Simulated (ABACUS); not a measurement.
## Energy of ScAs along an even scaling of the cell

System: ScAs (Fm-3m, 2 atoms in the cell).
Method: Kohn-Sham DFT of a periodic cell, PBE, PseudoDojo NC SR 0.4.1 PBE standard, no spin polarisation (ABACUS 3.10.1).

The 7 runs differ only in the geometry, by an even scaling of the cell at fixed fractional positions. The structure derives from an entry of the Crystallography Open Database.

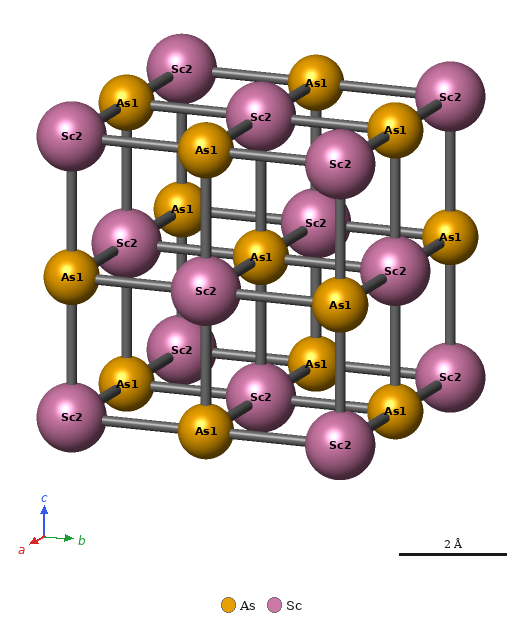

Figure 1. The structure of run 4 (ball-and-stick view of the cell 4 times as large as that of the calculation, set on its symmetry axes, seen slightly off an axis; atoms are numbered from 1 in the order of the input).

**The input of run 4**
```
INPUT_PARAMETERS
suffix              ScAs
calculation         scf
basis_type          lcao
pseudo_dir          ./
orbital_dir         ./
symmetry            1
dft_functional      pbe
ecutwfc             100
pseudo_rcut         10
nspin               1
nbands              17
ks_solver           genelpa
smearing_method     fd
smearing_sigma      0.00367493
scf_thr             1e-07
scf_nmax            100
mixing_type         broyden
mixing_beta         0.7
cal_force           1
cal_stress          1
out_mul             1
```

**File STRU of run 4**
```
ATOMIC_SPECIES
As 74.9216 As.upf
Sc 44.9559 Sc.upf

NUMERICAL_ORBITAL
As_confined-atom_7au_2s2p2d.orb
Sc_confined-atom_8au_3s2p2d1f.orb

LATTICE_CONSTANT
1.8897261246

LATTICE_VECTORS
0.0000000000 2.7320000000 2.7320000000
2.7320000000 0.0000000000 2.7320000000
2.7320000000 2.7320000000 0.0000000000

ATOMIC_POSITIONS
Direct

As
0.0
1
0.5000000000 0.5000000000 0.5000000000 1 1 1

Sc
0.0
1
0.0000000000 0.0000000000 0.0000000000 1 1 1
```

**File KPT of run 4**
```
K_POINTS
0
Gamma
8 8 8 0 0 0
```

Command:
```bash
OMP_NUM_THREADS=1 mpirun -np 4 abacus > log
```

Run 6 differs from it as follows:
```diff
-0.0000000000 2.7320000000 2.7320000000
-2.7320000000 0.0000000000 2.7320000000
-2.7320000000 2.7320000000 0.0000000000
+0.0000000000 2.7679514912 2.7679514912
+2.7679514912 0.0000000000 2.7679514912
+2.7679514912 2.7679514912 0.0000000000
```

**Results, with one run withheld**

```tsv
run	volume per atom (Å³)	free energy per atom, from the lowest run given (meV)	pressure (GPa)
1	19.168	36.43	7.88
2	19.576	19.31	5.55
3	19.983	7.98	3.44
4	20.391	1.72	1.53
5	20.799	0.00	−0.21
6	21.207	?	?
7	21.615	8.96	−3.23
```

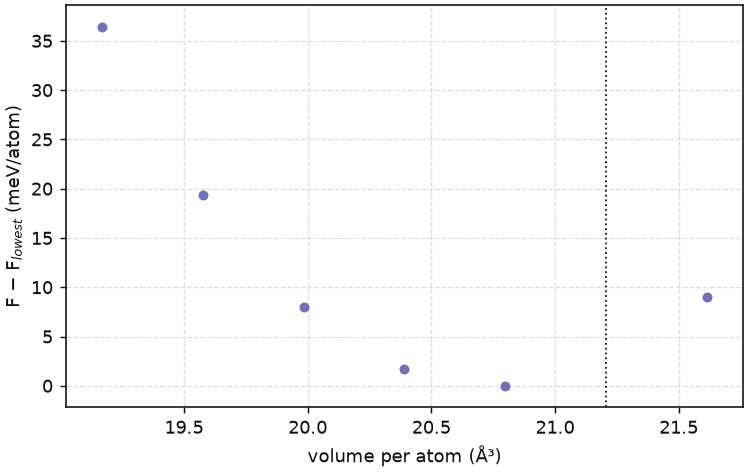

Figure 2. Free energy per atom of the runs given; the dotted line marks run 6.

Fit the runs given and predict run 6.

A cubic polynomial in V^(−2/3) (the Birch–Murnaghan form), fitted to the 6 runs given, misses them by at most 0.04 meV per atom. With x = V^(−2/3) − 0.13469 Å⁻², it reads F = 3.5799 + 3177 x + 7.0582e+05 x² + 1.3466e+05 x³ (meV per atom). At run 6 it gives 2.59 meV per atom, and the run itself gives 2.59. The slope of the fit gives a pressure −dF/dV of −1.78 GPa there, and the run prints −1.79 GPa. The fit has its minimum at 20.748 Å³ per atom, where V d²F/dV² gives 84.9 GPa: the bulk modulus at this level, since symmetry fixes the shape and the positions.

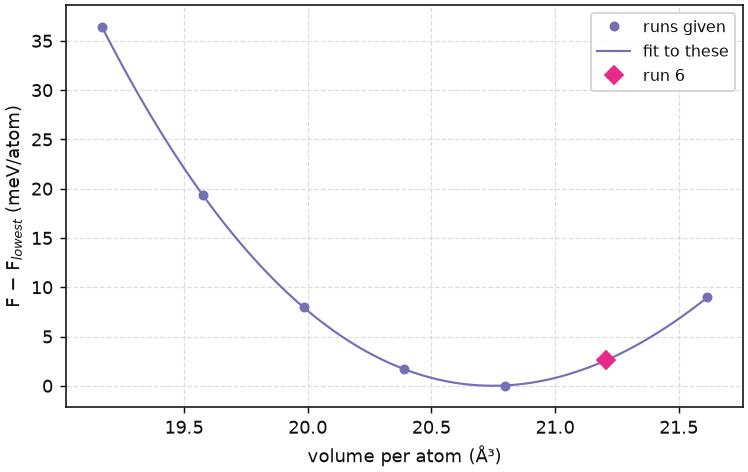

Figure 3. The fit and the withheld run.

**Some lines of the output (run 6)**
```
[...]
 E_Fermi        0.7809894256         10.6259062659
 E_Fermi        0.7722649511         10.5072037009
 E_Fermi        0.7827477392         10.6498293496
 E_Fermi        0.7830385201         10.6537856272
 E_Fermi        0.7833276391         10.6577192928
 E_Fermi        0.7833349982         10.6578194188
 E_Fermi        0.7833367226         10.6578428803
 E_Fermi        0.7833377434         10.6578567693
 E_KS(sigma->0) -309.1186439343      -4205.7749155403
 E_Fermi        0.7833376480         10.6578554701
 final etot is -4205.7761336 eV
 EFERMI = 10.65785547 eV
 TOTAL-PRESSURE: -17.916286 KBAR
 !FINAL_ETOT_IS -4205.7761336294533976 eV
```

Notes: Points of doubt noted for this run: home made orbitals.

Wall times with 2 atoms in the input: PBE single point, 4.9 s; PBE equation of state (6 runs), 4.7 to 5.5 s each. They ran on 4 MPI ranks of AMD EPYC 9B14 (Zen 4). Each time covers all that its run computed. The hosts were shared with other jobs.
